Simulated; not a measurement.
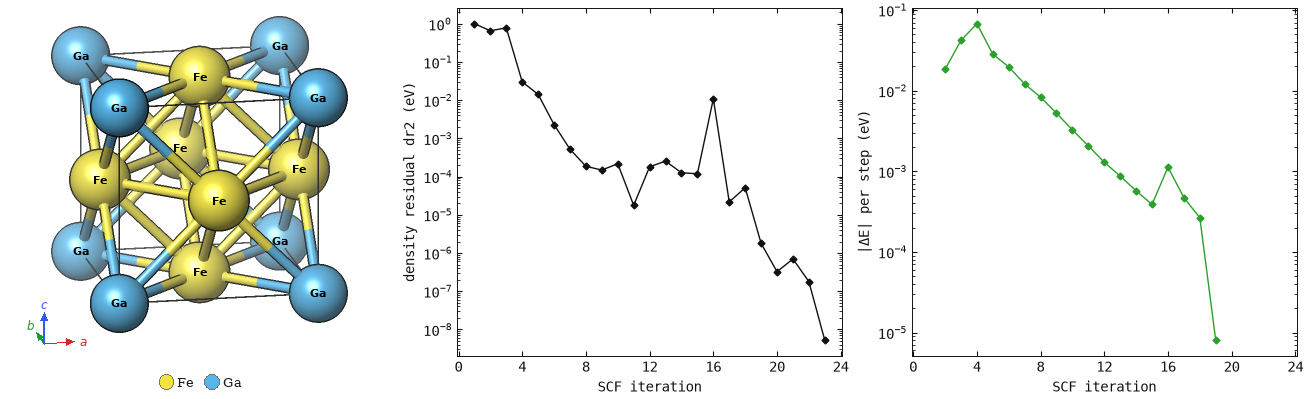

Beside the plot: the structure in its conventional cell.

The plot shows the SCF iterations of a calculation: density residual dr2, step-to-step change of the Harris–Foulkes energy. Energy differences below 3 × 10⁻⁶ eV aren't drawn. dr2 is the charge part; the magnetisation has a residual of its own.

Program: an electronic-structure code.

```
crystal:
  lattice:
    - [3.679, 0.0, 0.0]
    - [0.0, 3.679, 0.0]
    - [0.0, 0.0, 3.679]
  atoms:
    - { symbol: Fe, position: [0.0, 0.5, 0.5], spin: 2.6 }
    - { symbol: Fe, position: [0.5, 0.0, 0.5], spin: -2.6 }
    - { symbol: Fe, position: [0.5, 0.5, 0.0], spin: -2.6 }
    - { symbol: Ga, position: [0.0, 0.0, 0.0] }
magnetization:
  spin_polarized: true
hamiltonian:
  xc: pbe
  pseudopotentials: { kind: paw }
basis:
  ecutwfc: 420
kpoints:
  mp_grid: { grid: [8, 8, 8] }
scf:
  occupations: { method: gaussian, width: 0.05 }
  lower_state_search: "off"
output:
  forces: true
  stress: true
```

Question: Did the calculation converge?

Answer: Converged, in 23 iterations. The residual falls unevenly and jumps up by a factor of two or more 4 times on the way down, most sharply at step 16 (by a factor of about 90). The program keeps the magnetisation out of the quasi-Newton mixer until iteration 14 and then restarts the mixer with it.

Question: What is the residual at the start and at the end?

Answer: It starts near 1 and ends near 5 × 10⁻⁹ eV.

The run behind this (4 atoms in its input) needed 17 s (wall time) on 2 threads (processor not recorded). The program was a development build.
